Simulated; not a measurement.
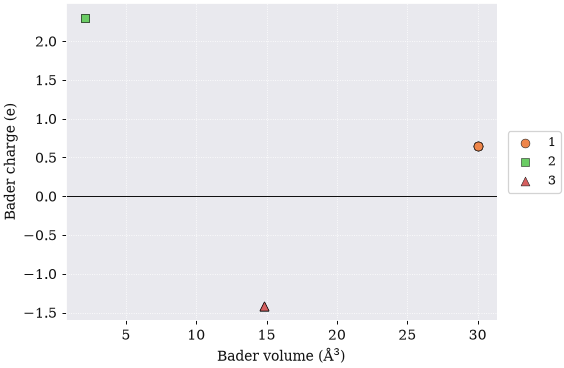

Bader charges of the atoms (positive: electrons lost), against the volumes of their basins.

The material is Tl₃BO₃, space group P6_3/m (No. 176), 14 atoms in the cell, a database entry, rescaled.

DFT with PBE, PAW plane waves, no spin polarisation, 3×3×7 k mesh, 420 eV cutoff, Fermi-Dirac smearing of 0.1 eV.

### Which number is which element?

1 is Tl; 2 is B; 3 is O. The Bader charges are B +2.30 e, Tl +0.65 e and O −1.42 e.

The atoms aren't at rest in this cell (largest force 0.4 eV/Å), so the relaxed material can differ. Spin-orbit coupling is left out, which matters for Tl.

Time and hardware: the run behind this (14 atoms in its input) took 1.9 min (wall time) on one thread of AMD EPYC 9R45 (Zen 5). The host was shared with other jobs. The program was a development build.
